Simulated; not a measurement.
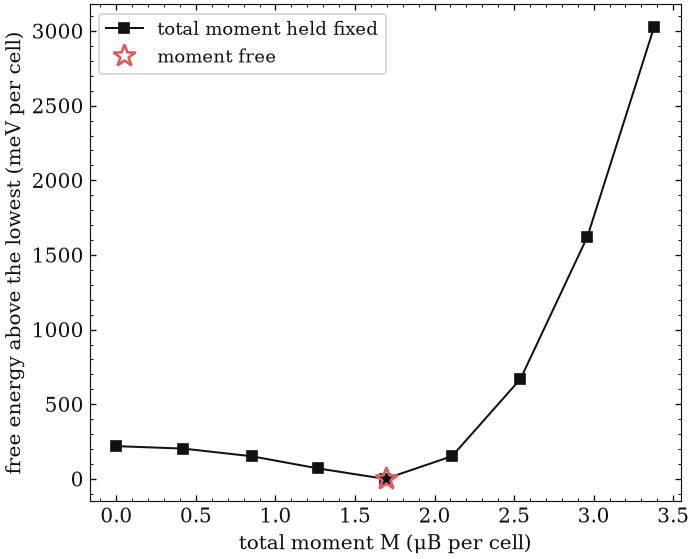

Fixed-spin-moment scan.
- system: Co (Fm-3m, 1 atom in the cell)
- method: DFT, PBE, PAW, plane waves, scalar-relativistic; cutoff 420 eV, 14×14×14 k-mesh, Fermi–Dirac smearing of 0.05 eV, collinear spins

Which total moment is preferred in this cell?

Among the held moments the energy is lowest at M = 1.7 μB. The best free run ends at M = 1.7 μB, at or below every held value. Antiparallel orders weren't tried, and these are the states found from these starts; lower ones may exist.

How far does the point at M = 0 lie above the minimum?

About 220 meV per cell. That run is non-magnetic, so this is the energy of forming the moments.

Time and hardware: 11 timed runs behind this took 0.61 to 2.1 s of wall time each (median 1.1 s), on 2 threads (processor not recorded). The program was a development build.
